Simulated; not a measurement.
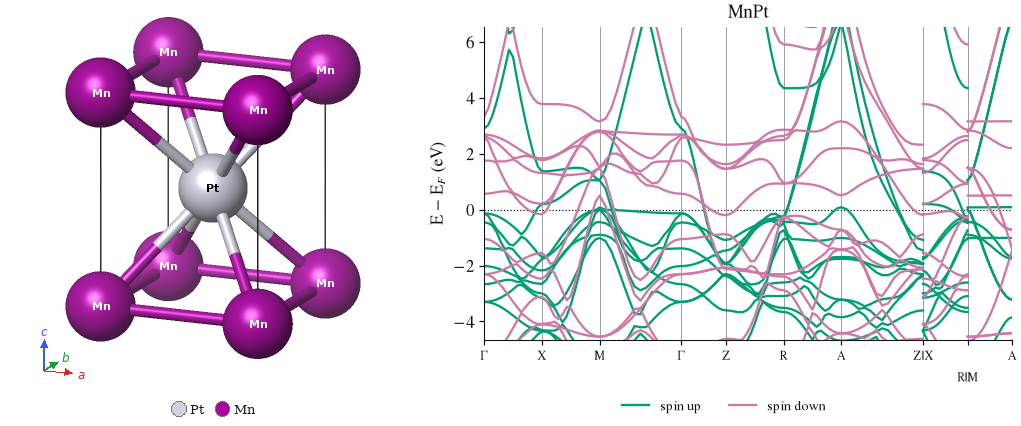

Band structure, beside the structure. Energies are counted from the Fermi level.

Calculation on MnPt, space group P4/mmm, 2 atoms in the cell; a = 2.830 Å, c = 3.660 Å (tetragonal axes).

revPBE, built-in PAW, collinear spin, ferromagnetic start, no spin-orbit coupling, 9×9×7 k mesh, 420 eV cutoff, Fermi-Dirac smearing of 0.05 eV.

> Is there a gap at the Fermi level?

A metal: bands cross the Fermi level along this path.

> Which levels at A lie nearest to the Fermi level?

At A the nearest levels lie 0.72 eV below and 0.09 eV above the Fermi level.

The run ends ferromagnetic, with 4.20 μB a cell. Spin-orbit coupling is left out, which matters for Pt. The magnetic state is the one that this start led to; another may lie lower. The PAW data sets were made with another functional. The k mesh is thin for a metal, so its Fermi level is uncertain. The cell is at 8 GPa in this functional.

Timing: the revPBE band structure behind this (2 atoms in its input) took 5.8 s on 2 threads of Intel Xeon Platinum 8259CL (Skylake/Cascade Lake), with a peak memory of 0.43 GiB. The host was shared, and the program was a development build.
